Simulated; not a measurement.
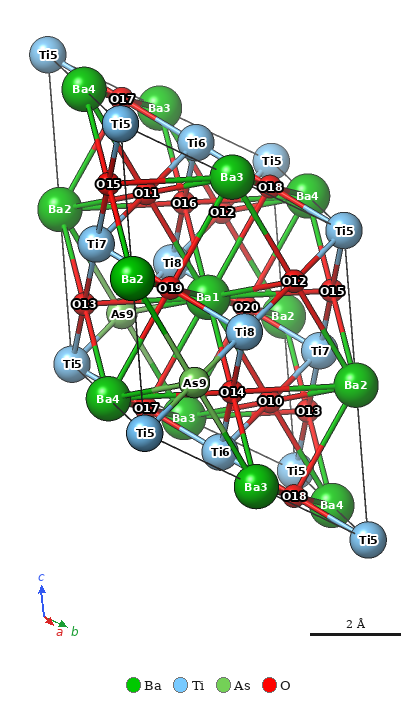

The input geometry (ball-and-stick view of the cell of the calculation, seen slightly off an axis; atoms are numbered from 1 in the order of the input).

**Run report: Ba4Ti4AsO11 (charge −1), field-gradient calculation (part 1 of 2)**

System: Ba4Ti4AsO11 (defect cell, 20 atoms in the cell, total charge −1).
Method: DFT, PBE, plane waves, PAW, no spin polarisation.

The structure derives from an entry of the Crystallography Open Database. Some settings of this run were made unusual or wrong on purpose. Figures and captions count atoms from 1; the log counts them from 0 in places.

## What the program printed
```
Warning: basis.ecutwfc = 50 eV is below the records' recommended 420 eV, and the density's cutoff is lower with it unless basis.ecutrho_ratio is high enough to keep the records' density cutoff: compare with a run at a higher cutoff
Ba: output.efg is read without spin–orbit coupling, which moves field gradients at and beside such atoms by some per cent and up to a factor of two; PAW files take it under magnetization.noncollinear and magnetization.spin_orbit
Engine: dft, aarch64-unknown-linux-gnu
Pseudopotentials: kind: paw
Pseudopotential: Ba, paw, valence charge 10, recommended cutoff 420 eV (normal), Ba.paw
Pseudopotential: Ti, paw, valence charge 12, recommended cutoff 420 eV (normal), Ti.paw
Pseudopotential: As, paw, valence charge 15, recommended cutoff 420 eV (normal), As.paw
Pseudopotential: O, paw, valence charge 6, recommended cutoff 420 eV (normal), O.paw
Functional definition: PBE
  parameter kappa = 0.804
  parameter beta = 0.06672455060314922
  exchange = pbe_x(kappa = kappa, mu = beta*pi^2/3)
  correlation = pbe_c(beta = beta)
Crystal: 20 atoms, lattice volume = 257.154 Å³
Basis set: ecut = 50 eV, 201 PW (Γ), exchange–correlation on 36×36×36 points (8 copies of the dense FFT grid, shifted against one another)
Bands: 105, of which v1, the nominal top of the filled ones, is band 85 counted from 1 (84 counted from 0)
Symmetry: 16 space group operations
Space group: I4/mmm (ITA 139), of the structure as read, at distance tolerance 6.4e-5 Å
k-points: 6 of 27
Non-local potential: Ba, projectors of the file, l = 0: 3, l = 1: 2, l = 2: 2, l = 3: 2
Non-local potential: Ti, projectors of the file, l = 0: 3, l = 1: 2, l = 2: 3, l = 3: 1
Non-local potential: As, projectors of the file, l = 0: 2, l = 1: 2, l = 2: 3, l = 3: 1
Non-local potential: O, projectors of the file, l = 0: 2, l = 1: 2, l = 2: 1
PAW form: soft (Blöchl's): semilocal exchange-correlation on the pseudo side does not see the compensation charge
PAW one-centre angular grid: Ba, 194 points (default); XC on 64 Gauss nodes
PAW one-centre angular grid: Ti, 590 points (default); XC on 64 Gauss nodes
PAW one-centre angular grid: As, 590 points (default); XC on 64 Gauss nodes
PAW one-centre angular grid: O, 110 points (default); XC on 64 Gauss nodes
Initial density: superposition of atomic densities (neutral atoms scaled as one to the charged cell's electrons: chi_scale 0, normalization atom), corrected by the library's trained network
Initial wavefunctions: pseudopotential atomic-orbital guess
Functional: x = pbe(κ = 0.804, μ = 0.2195149727645171), c = pbe(β = 0.06672455060314922)
SCF iter   1: F=—  HF=-43135.313493 eV  |F-HF|=—  |Δ(HF+E_count)|=         —  Δρ=1.01e0  dr2=2.28e3  ethr=1.77e-3  ⟨swp⟩=1.0  Hψ=1223  notcnv=0
preconditioner: auto → LDOS  [insulator: Δε(μ)=0.078 eV  Ē_g=15.506 eV  σ=0.010 eV  W_gap=0.52  n_scr=78 (ndim 8)  ℏωp=29.5 eV  f_vac=0.080  D(μ)=15.98/eV (n_scr^D=176)  ε∞_Penn≈4.6  β→1.0]
SCF iter   2: F=—  HF=-41462.973737 eV  |F-HF|=—  |Δ(HF+E_count)|=    1.67e3  Δρ=1.73e-1  dr2=1.78e2  ethr=1.77e-3  ⟨swp⟩=7.5  Hψ=3242  notcnv=0  defer=75
preconditioner: auto → Resta (q_TF=auto, 2.546 Å⁻¹)  ε∞=4.5  [insulator: Δε(μ)=0.033 eV  Ē_g=12.189 eV  σ=0.010 eV  W_gap=0.62  n_scr=78 (ndim 8)  ℏωp=22.9 eV  f_vac=0.005  D(μ)=14.54/eV (n_scr^D=140)  ε∞_Penn≈4.5  β→0.5]
SCF iter   3: F=—  HF=-41401.443493 eV  |F-HF|=—  |Δ(HF+E_count)|=    6.15e1  Δρ=7.02e-2  dr2=2.04e1  ethr=1.77e-3  ⟨swp⟩=6.5  Hψ=1607  notcnv=0  defer=74
SCF iter   4: F=—  HF=-41390.492612 eV  |F-HF|=—  |Δ(HF+E_count)|=    1.10e1  Δρ=1.82e-2  dr2=1.63e0  ethr=1.77e-3  ⟨swp⟩=5.8  Hψ=1309  notcnv=0  defer=76
SCF iter   5: F=—  HF=-41389.493016 eV  |F-HF|=—  |Δ(HF+E_count)|=    1.00e0  Δρ=2.65e-3  dr2=2.96e-2  ethr=9.58e-4  ⟨swp⟩=5.3  Hψ=1046  notcnv=0  defer=76
SCF iter   6: F=—  HF=-41389.477839 eV  |F-HF|=—  |Δ(HF+E_count)|=   1.52e-2  Δρ=5.88e-4  dr2=1.59e-3  ethr=1.74e-5  ⟨swp⟩=4.3  Hψ=1009  notcnv=0  defer=76
SCF iter   7: F=—  HF=-41389.477050 eV  |F-HF|=—  |Δ(HF+E_count)|=   7.89e-4  Δρ=1.40e-4  dr2=1.03e-4  ethr=9.36e-7  ⟨swp⟩=2.0  Hψ=835  notcnv=0  defer=76
SCF iter   8: F=—  HF=-41389.476978 eV  |F-HF|=—  |Δ(HF+E_count)|=   7.16e-5  Δρ=2.28e-5  dr2=2.05e-6  ethr=6.06e-8  ⟨swp⟩=2.2  Hψ=976  notcnv=0  defer=76
SCF iter   9: F=—  HF=-41389.404477 eV  |F-HF|=—  |Δ(HF+E_count)|=   7.25e-2  Δρ=5.68e-5  dr2=9.38e-6  ethr=1.20e-9  ⟨swp⟩=4.2  Hψ=1462  notcnv=0  defer=76
SCF iter  10: F=—  HF=-41389.404476 eV  |F-HF|=—  |Δ(HF+E_count)|=   1.19e-6  Δρ=4.37e-5  dr2=5.46e-6  ethr=1.20e-9  ⟨swp⟩=1.0  Hψ=554  notcnv=0  defer=76
SCF iter  11: F=-41389.404474 eV  HF=-41389.404474 eV  |F-HF|=2.48e-8  |Δ(HF+E_count)|=   1.53e-6  Δρ=4.55e-6  dr2=5.81e-8  ethr=5.88e-11  ⟨swp⟩=15.2  Hψ=3499  notcnv=0
the search or the solves at the SCF's close seem to have found levels that the self-consistency loop had missed (the run counts 1). By its estimate they hold under 1e-12 electrons; where the run keeps them, the occupations were computed again with them
SCF 1 converged in 11 iterations: F = -41389.404474 eV  dr2 = 5.81e-8
  greatest PAW one-centre occupation: 1.155 electrons in one spin orbital (limit 2), on the Ba atom at site 3 (counted from 0), in its partial waves of l = 0
```

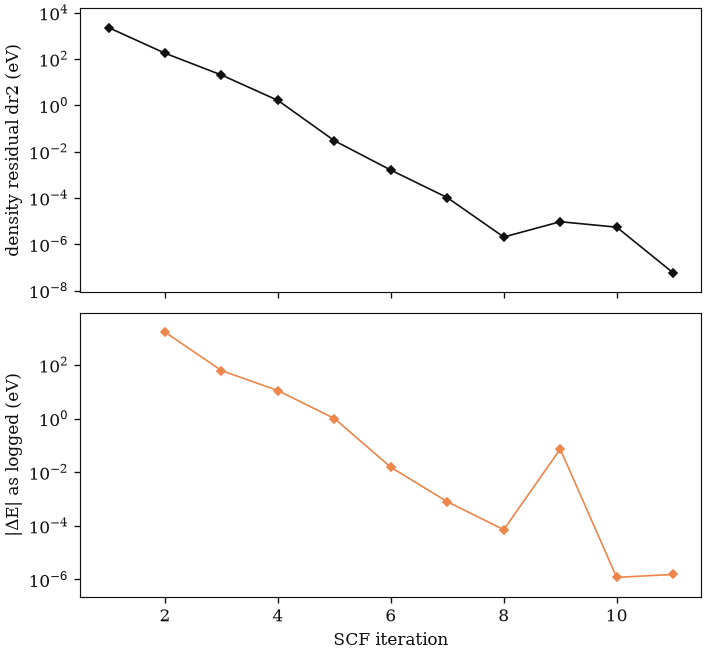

Convergence of the self-consistent field: density residual dr2 and size of the energy change against the SCF iteration. The residual comes down, with one marked jump up, by a factor of about 5, at step 9.

```
SCF converged after 11 iterations
Free energy (F): -41389.404474 eV
Harris-Foulkes:  -41389.404474 eV  (|F-HF|=2.48e-8)
Internal energy: -41389.402260 eV  (E = F + TS)
E sigma→0 (E₀):  -41389.403367 eV
Entropy (-TS):   -0.002214 eV (-0.111 meV/atom)
Fermi energy:    21.851765 eV
--- Per-component energies (eV) ---
  E_band       = -588.442901
  E_kinetic    = 3558.941468
  E_local      = -3518.339993  (includes V_loc(G=0)·N_el)
  E_nonlocal   = 146.234931
  E_hartree    = 1046.263751
  E_xc         = -2125.940787
  E_vxc        = -2395.061494  (∫ρ·V_xc dr)
  E_paw        = -27954.279349  (= ΣΔE_a)
  E_vpaw       = -471.537837  (= ΣTr[D̂ρ^β])
  E_aug_tail   = -1.199331  (compensation charges beyond the density's cutoff)
  E_ewald      = -12541.082950
  E_smearing   = -0.002214  (= −TS)
  E_closure    = 0.000000  (closes the sum)
  E_deformation_potential = -22.548684  (in the stress; not in F)
  Σ components = -41389.404474   (vs F -41389.404474, Δ=0.00e0)
--- Forces (eV/Å), atoms counted from 1 ---
  atom   1  Ba     0.00000000    -3.52681874    -3.52681874
  atom   2  Ba     0.00000000    -3.52681874     3.52681874
  atom   3  Ba     0.00000000     3.52681874    -3.52681874
  atom   4  Ba     0.00000000     3.52681874     3.52681874
  atom   5  Ti   -80.05619811     0.00000000     0.00000000
  atom   6  Ti     0.00000000    -0.00000000     0.00000000
  atom   7  Ti     0.00000000     0.00000000    -0.00000000
  atom   8  Ti    80.05619811    -0.00000000     0.00000000
  atom   9  As     0.00000000     0.00000000    -0.00000000
  atom  10  O     -0.00000000     0.00000000    -0.00000000
  atom  11  O     -0.00000000     0.00000000    -0.00000000
  atom  12  O      0.00000000     0.00000000    -0.00000000
  atom  13  O      4.67908058    -2.18794852     0.00000000
  atom  14  O     -4.67908058     2.18794852     0.00000000
  atom  15  O      4.67908058     2.18794852    -0.00000000
  atom  16  O     -4.67908058    -2.18794852     0.00000000
  atom  17  O      4.67908058     0.00000000    -2.18794852
  atom  18  O      4.67908058     0.00000000     2.18794852
  atom  19  O     -4.67908058    -0.00000000     2.18794852
  atom  20  O     -4.67908058    -0.00000000    -2.18794852
  max |Σ_I F_I| component: 2.66e-15 eV/Å
--- Stress (GPa, compression-positive) ---
    -1650.076909      -0.000000       0.000000
       -0.000000   -1873.816276       0.000000
        0.000000      -0.000000   -1873.816276
  P = ⅓ Tr σ = -1799.2365 GPa (-17992.365 kbar)
--- PAW observables at the nuclei: V_zz in 10²¹ V/m², potentials from the cell's mean, atoms counted from 1 ---
  atom   1  Ba V_zz =    -9.604258   η = 0.2730   by run symmetry: allowed   C_q = -54.8063 MHz
            electrostatic potential = -9631.876845 V   contact ρ = none
  atom   2  Ba V_zz =    -9.604258   η = 0.2730   by run symmetry: allowed   C_q = -54.8063 MHz
            electrostatic potential = -9631.876845 V   contact ρ = none
  atom   3  Ba V_zz =    -9.604258   η = 0.2730   by run symmetry: allowed   C_q = -54.8063 MHz
            electrostatic potential = -9631.876845 V   contact ρ = none
  atom   4  Ba V_zz =    -9.604258   η = 0.2730   by run symmetry: allowed   C_q = -54.8063 MHz
            electrostatic potential = -9631.876845 V   contact ρ = none
  atom   5  Ti V_zz =    +4.581472   η = 0.0000   by run symmetry: allowed   C_q = +27.3625 MHz
            electrostatic potential = -2405.502431 V   contact ρ = none
  atom   6  Ti V_zz =    -0.340534   η = 0.0000   by run symmetry: allowed   C_q = -2.0338 MHz
            electrostatic potential = -2407.537369 V   contact ρ = none
  atom   7  Ti V_zz =    -0.340534   η = 0.0000   by run symmetry: allowed   C_q = -2.0338 MHz
            electrostatic potential = -2407.537369 V   contact ρ = none
  atom   8  Ti V_zz =    +4.581472   η = 0.0000   by run symmetry: allowed   C_q = +27.3625 MHz
            electrostatic potential = -2405.502431 V   contact ρ = none
  atom   9  As V_zz =   +16.342871   η = 0.0000   by run symmetry: allowed   C_q = +122.8975 MHz
            electrostatic potential = -4234.298053 V   contact ρ = none
  atom  10  O  V_zz =    +0.818770   η = 0.0213   by run symmetry: allowed   C_q = -0.5064 MHz
            electrostatic potential = -557.365115 V   contact ρ = none
  atom  11  O  V_zz =    +0.818770   η = 0.0213   by run symmetry: allowed   C_q = -0.5064 MHz
            electrostatic potential = -557.365115 V   contact ρ = none
  atom  12  O  V_zz =    +0.920544   η = 0.0000   by run symmetry: allowed   C_q = -0.5694 MHz
            electrostatic potential = -557.994975 V   contact ρ = none
  atom  13  O  V_zz =    +1.042370   η = 0.0823   by run symmetry: allowed   C_q = -0.6447 MHz
            electrostatic potential = -557.442452 V   contact ρ = none
  atom  14  O  V_zz =    +1.042370   η = 0.0823   by run symmetry: allowed   C_q = -0.6447 MHz
            electrostatic potential = -557.442452 V   contact ρ = none
  atom  15  O  V_zz =    +1.042370   η = 0.0823   by run symmetry: allowed   C_q = -0.6447 MHz
            electrostatic potential = -557.442452 V   contact ρ = none
  atom  16  O  V_zz =    +1.042370   η = 0.0823   by run symmetry: allowed   C_q = -0.6447 MHz
            electrostatic potential = -557.442452 V   contact ρ = none
  atom  17  O  V_zz =    +1.042370   η = 0.0823   by run symmetry: allowed   C_q = -0.6447 MHz
            electrostatic potential = -557.442452 V   contact ρ = none
  atom  18  O  V_zz =    +1.042370   η = 0.0823   by run symmetry: allowed   C_q = -0.6447 MHz
            electrostatic potential = -557.442452 V   contact ρ = none
  atom  19  O  V_zz =    +1.042370   η = 0.0823   by run symmetry: allowed   C_q = -0.6447 MHz
            electrostatic potential = -557.442452 V   contact ρ = none
  atom  20  O  V_zz =    +1.042370   η = 0.0823   by run symmetry: allowed   C_q = -0.6447 MHz
            electrostatic potential = -557.442452 V   contact ρ = none
--- Band table (eV; the first three rows and the last of 6) ---
```

Time and hardware: the run behind this (20 atoms in its input) took 4.9 s (wall time) on one thread of Arm Neoverse V2, with a peak memory of 0.43 GiB. Launch command: `dft run input.yaml --threads 1 --pin off --max-ram 3072MiB --backend cpu --events-out ev --progress --plain --runs-dir out`. The host was shared with other jobs. The program was a development build.
